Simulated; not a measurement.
## Electronic structure of HgTe in real space

Input

```
crystal:
  lattice:
    - [-0.0130162049, 3.0649316167, 3.0238521047]
    - [2.9912654357, 0.009415978, 3.0014199218]
    - [2.9924655113, 3.0436995094, 0.0082159024]
  atoms:
    - { symbol: Hg, position: [0.0043043537, -0.002633959, 0.0050030597] }
    - { symbol: Te, position: [0.4956956463, 0.502633959, 0.4949969403] }
basis:
  ecutwfc: 420
kpoints:
  mp_grid: { grid: [10, 10, 10] }
hamiltonian:
  xc: pbesol
scf:
  occupations: { method: gaussian, width: 0.1 }
output:
  forces: true
  stress: true
  eigenvalues: true
  write_density: true
  write_potential: true
  elf: true
  volumetric_format: npy
```

Launched as:

```sh
dft run input.yaml --threads 1 --pin off --max-ram 1331MiB --backend cpu --events-out ev --progress --plain --runs-dir out
```

Below, planes, directions and counts refer to the conventional cell (a = 4.24 Å, b = 4.26 Å, c = 4.26 Å, α = 60.39°, β = 60.29°, γ = 89.81°).

Space group P1; a structure from a database of computed crystals, not necessarily the ambient phase; changed on purpose from its base cell (all atoms moved at random, cell strained at random).

Method: DFT PBEsol, scalar-relativistic, plane waves, PAW.

The density is the valence pseudo-density of a PAW calculation; it isn't the true density close to the nuclei.

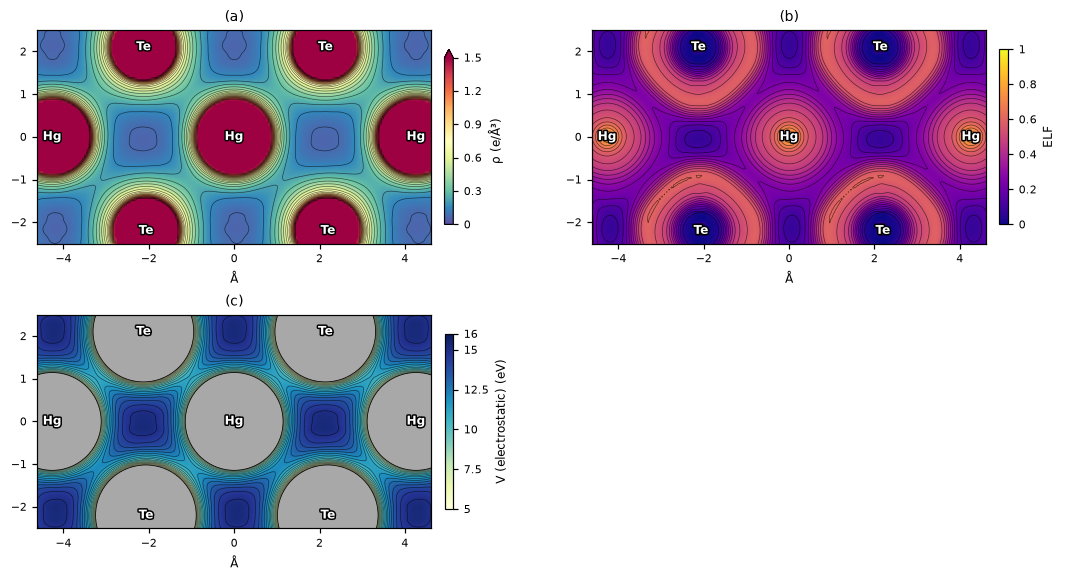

Figure 1. (a) valence electron density; (b) electron localisation function; (c) electrostatic potential (local pseudopotential plus Hartree) felt by an electron on the (11̄0) plane of the conventional cell. Grey discs cover the atomic cores in the potential map.

> Read the bonding off the picture.

- Atoms in the plane: Hg and Te.
- Hg–Te (2.99 Å): ρ is about 0.28 e/Å³ halfway; the ELF is about 0.35 at the midpoint and 0.25 at its lowest between the atoms: no localised pair shows between them.
- Hg–Te (3.11 Å): ρ at the midpoint is about 0.23 e/Å³; the ELF is about 0.35 at the midpoint.
- Between the atoms the lowest density in this plane is 0.06 e/Å³.
- The features right at Hg lie inside the PAW spheres, where the map follows smoothed inner orbitals and isn't to be read closely.
- Outside the cores the potential energy rises away from the atoms and is highest about 2.1 Å from the nearest atoms; its zero is arbitrary.

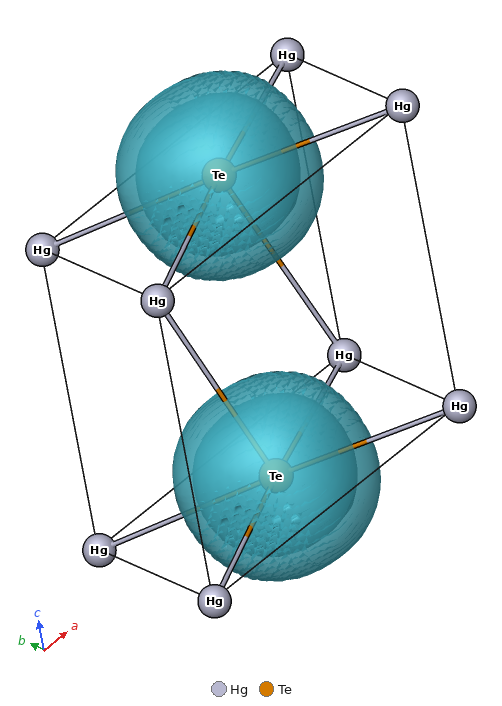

Figure 2. Isosurface of the ELF at 0.55 (cyan), seen slightly off an axis. Core shells and regions of very low density are left out. Sticks mark near contacts.

> Where are the electrons localised?

The ELF exceeds this value in one region wrapped around Te (its valence shell), counted in one cell of 2 atoms. Any copies at cell faces, edges or corners count once.

> Does the calculation give a band gap?

It has no gap at the Fermi level at this level of theory.

Time and hardware: the PBEsol single point behind this (2 atoms in its input) took 2.2 min on one thread (processor not recorded). The program was a development build.
